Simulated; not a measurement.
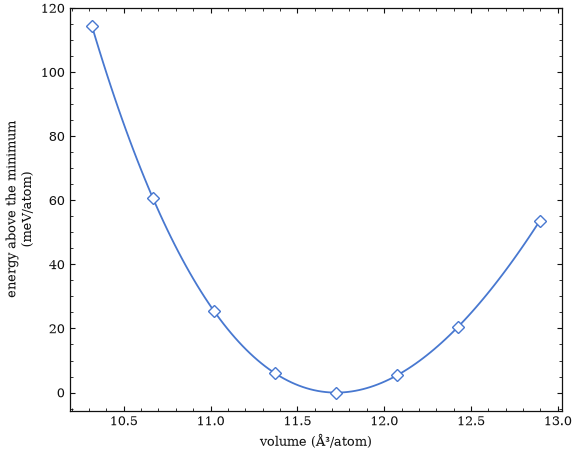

Plotted: energy above the minimum against volume for AlNi, space group P4/mmm (No. 123).

The given structure:
```yaml
crystal:
  lattice:
    - [2.02133, -2.02135, 0.00000]
    - [2.02133, 2.02135, 0.00000]
    - [0.00000, 0.00000, 2.86941]
  atoms:
    - { symbol: Al, position: [0.00000, 0.00000, 0.00000] }
    - { symbol: Ni, position: [0.50000, 0.50000, 0.50000] }
```

How it was computed, with an electronic-structure code: third-order Birch-Murnaghan fit to density functional energies at scaled volumes of the given relaxed cell, shape and atoms relaxed at each volume (as far as symmetry leaves them free); energies count from the fitted minimum; plane waves with PAW datasets, Γ-centred k mesh. Level: PBEsol, no spin polarisation.

- wave cutoff: 420 eV
- k mesh: 16×16×14
- occupations: Gaussian
- smearing width: 0.1 eV

From this curve and the settings, what does the calculation give for the pressure at the same points?

The pressure falls from 29.18 GPa at volume 10.317 Å³/atom to −13.43 GPa at 12.896 Å³/atom, and changes sign near 11.72 Å³/atom.

| volume (Å³/atom) | pressure (GPa) |
| --- | --- |
| 10.317 | 29.18 |
| 10.669 | 20.03 |
| 11.020 | 12.25 |
| 11.372 | 5.63 |
| 11.724 | 0.00 |
| 12.076 | −4.81 |
| 12.427 | −8.90 |
| 12.896 | −13.43 |

Limits of the calculation: no spin polarisation, a magnetic state may lie lower.

Wall times with 2 atoms in the input, where recorded: PBEsol fixed-volume relaxation (7 runs), 59 to 78 s each on one thread of Intel Xeon at 2.5 GHz (Skylake/Cascade Lake); PBEsol cell relaxation, 1.9 min on one thread of Intel Xeon Platinum 8259CL (Skylake/Cascade Lake). Each time covers all that its run computed. The hosts were shared with other jobs. The program was a development build.
